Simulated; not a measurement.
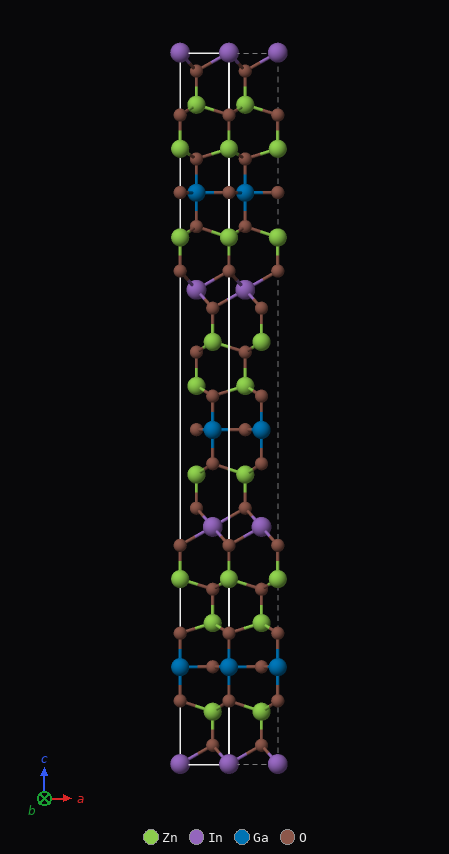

Ball-and-stick model, viewed along the b axis. One conventional unit cell is drawn solid; the view covers 2×2×1 cells.

Unit-cell dimensions: a = 3.337 Å, b = 3.337 Å, c = 42.125 Å, α = 90.00°, β = 90.00°, γ = 120.00°.

The composition is Zn3InGaO6.

Give the crystal system and centring.

Rhombohedral (trigonal R) lattice; the crystal system is trigonal.

Which atoms are bonded to Zn?

Each Zn has four O in a tetrahedral arrangement at about 2.0 Å.

Give the coordination environment of In.

Six O in a distorted octahedral arrangement at about 2.2 Å.

Its origin is a structure listed in the Materials Project. Earlier steps of the study, as a rule a relaxation of our own, may have changed the cell and positions, so they can lie some per cent off the listed ones. It was set up as input for a calculation with the program.
